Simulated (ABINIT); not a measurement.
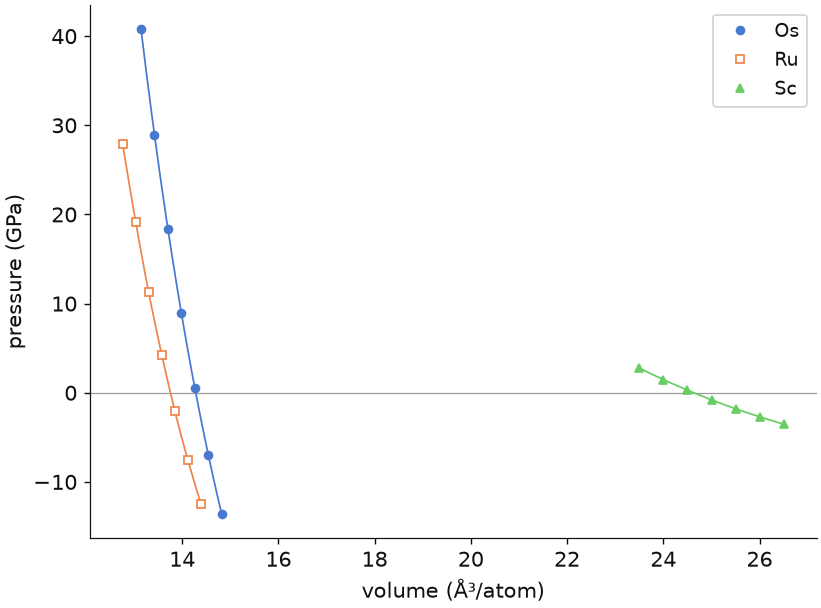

Calculation (ABINIT 10.8.3): plane-wave DFT, no spin polarisation; energies at scaled volumes of the given cell, shape and fractions fixed, counted from the fit's minimum, third-order Birch-Murnaghan fit. Level: PBE.

| setting | value |
| --- | --- |
| occupations | Fermi–Dirac |
| smearing width | 0.05 eV |
| potentials | JTH PAW PBE v2.0 |
| wave cutoff | 408.2 eV |

Caption: Pressure against volume, with one curve for each element, for Os, Ru and Sc (all in space group P6_3/mmc (No. 194)).

Settings that differ: Os: k mesh 11×11×6; Ru: k mesh 11×11×6; Sc: k mesh 9×9×5.

The fitted equilibrium volumes, smallest first, are Ru 13.764, Os 14.284, Sc 24.672 Å³/atom. The fitted bulk moduli, smallest first, are Sc 54.7, Ru 309.7, Os 401.6 GPa. For Os, the pressure falls from 40.77 GPa at volume 13.14 Å³/atom to −13.63 GPa at 14.82 Å³/atom, and changes sign near 14.28 Å³/atom. For Ru, the pressure falls from 27.94 GPa at volume 12.76 Å³/atom to −12.47 GPa at 14.39 Å³/atom, and changes sign near 13.76 Å³/atom. For Sc, the pressure falls from 2.77 GPa at volume 23.50 Å³/atom to −3.54 GPa at 26.50 Å³/atom, and changes sign near 24.64 Å³/atom.

Keep in mind: pressures at fixed basis lie under the slope of the energies; the atomic fractions, and in a volume scan the shape, are frozen while scaling, which makes layered, chain and framework solids too stiff.

Run times: 3 timed runs behind this (PBE equation of state; inputs of 2 atoms) took 62 s to 2.3 min of wall time each, on one thread of Arm Neoverse V1. Launch command: `abinit run.abi > log 2>&1`. The hosts were shared, so the times are rough.
